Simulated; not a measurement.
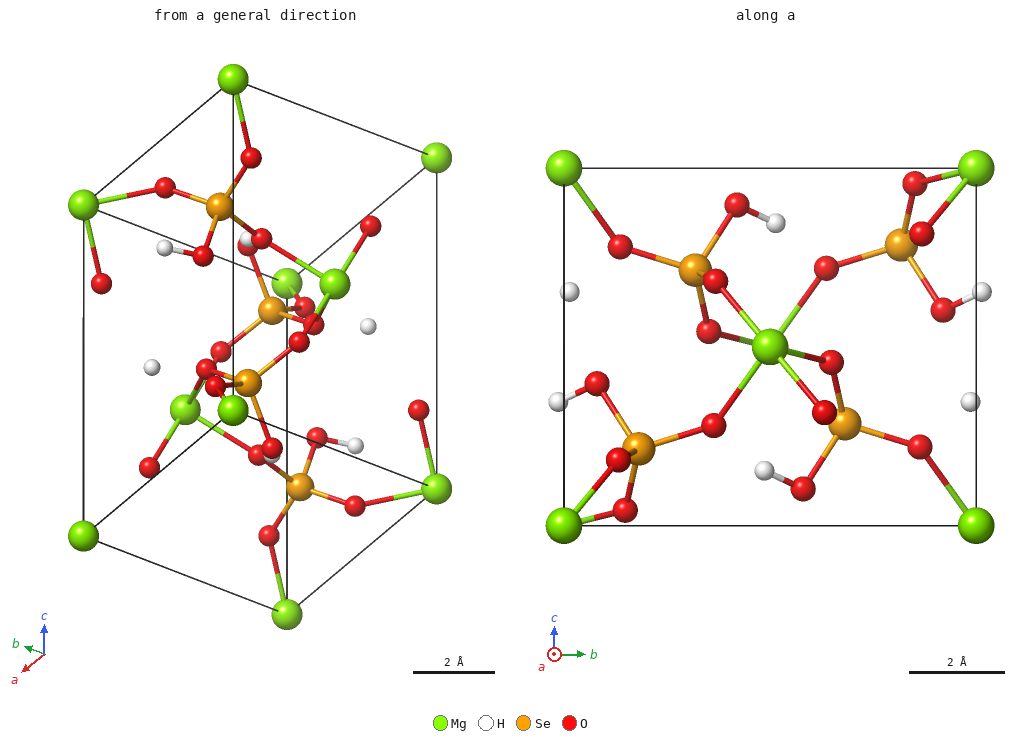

An orthographic ball-and-stick view of the structure, from a general direction and along the a axis. The frame is the conventional unit cell; atoms at its boundary are shown with their periodic copies.

Lattice parameters: a = 5.21 Å, b = 8.69 Å, c = 8.57 Å, α = 90.00°, β = 118.47°, γ = 90.00°.

**Find the formula by counting the atoms in the cell.**

MgH2Se2O8. The cell holds 2 Mg, 4 H, 4 Se, 16 O, counting shared atoms by their share.

**What surrounds each Se atom?**

Four O in a distorted tetrahedral arrangement at about 1.6 to 1.7 Å.

**How is the structure connected?**

The bonds build a three-dimensional framework.

Starting structure: a structure listed in the Materials Project. The atoms were relaxed in a fixed cell with DFT, PBE, plane-wave PAW, scalar-relativistic.

Timing: the run behind this (26 atoms in its input) took 2.5 min of wall time on one thread of Arm Neoverse V2, with a peak memory of 0.93 GiB. The host was shared, and the program was a development build.
